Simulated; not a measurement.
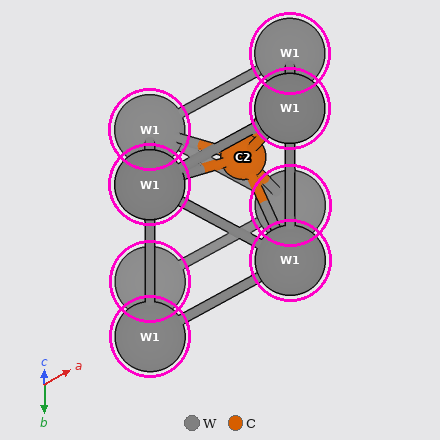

The system is WC (P-6m2, No. 187; 2 atoms in the cell); the picture shows the reference structure. Atom W1 is moved over a plane while all other atoms and the cell stay fixed (its periodic images move with it) (x along [1 0 0], y along [1 2 0], z along [0 0 1] of the conventional cell). The first coordinate is: shift of W1 along the Cartesian direction [1 1 0]; the second: shift of W1 along z. The grid has 5 × 5 points; 13 points were computed and 8 follow by symmetry. At 4 points there is no value. Points are written as (first, second). All energies are given in eV per cell relative to the lowest grid point. The reference cell is the one listed in the database, not relaxed at this level. These are results of an electronic-structure code, DFT r2SCAN, scalar-relativistic, plane waves, PAW, not measurements. Settings: cutoff 500 eV, k-mesh 18×18×16 in the order of the run's cell vectors, gaussian smearing 0.15 eV, no spin polarisation.

Its coordinates:

```xyz
2
Lattice="2.9005 0.0000 0.0000 -1.4503 2.5119 0.0000 0.0000 0.0000 2.8290" Properties=species:S:1:pos:R:3 pbc="T T T"
W     0.0000    0.0000    0.0000
C     1.4503    0.8373    1.4145
```

Range: shift of W1 along the Cartesian direction [1 1 0] from −0.450 to 0.450 Å; shift of W1 along z from −0.450 to 0.450 Å.

> What landscape does the calculation give?

The lowest grid point is at (0.000 Å, 0.000 Å). It is the only kind of minimum in the scanned range. The highest grid point, (0.450 Å, −0.450 Å), lies 4.70 eV above the lowest. Fitted over the points near the minimum, the curvatures are about 14 and 17 eV/Å² along the soft and the stiff direction.

```csv
"second ↓, first →",−0.450,−0.225,0.000,0.225,0.450
0.450,3.50,2.20,1.65,2.35,4.70
0.225,1.85,–,0.38,–,2.45
0.000,1.31,0.38,0.00,0.43,1.71
−0.225,1.85,–,0.38,–,2.45
−0.450,3.50,2.20,1.65,2.35,4.70
```

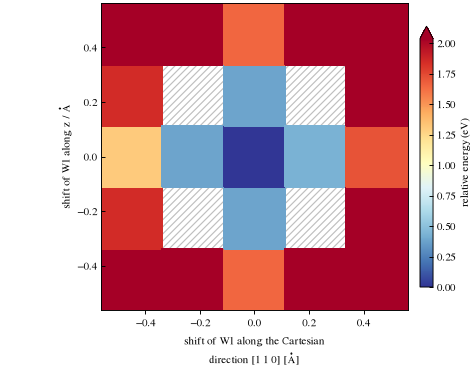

The picture shows one coloured cell a grid point, one colour for all values above the top of the scale, hatched blanks where no value was computed.
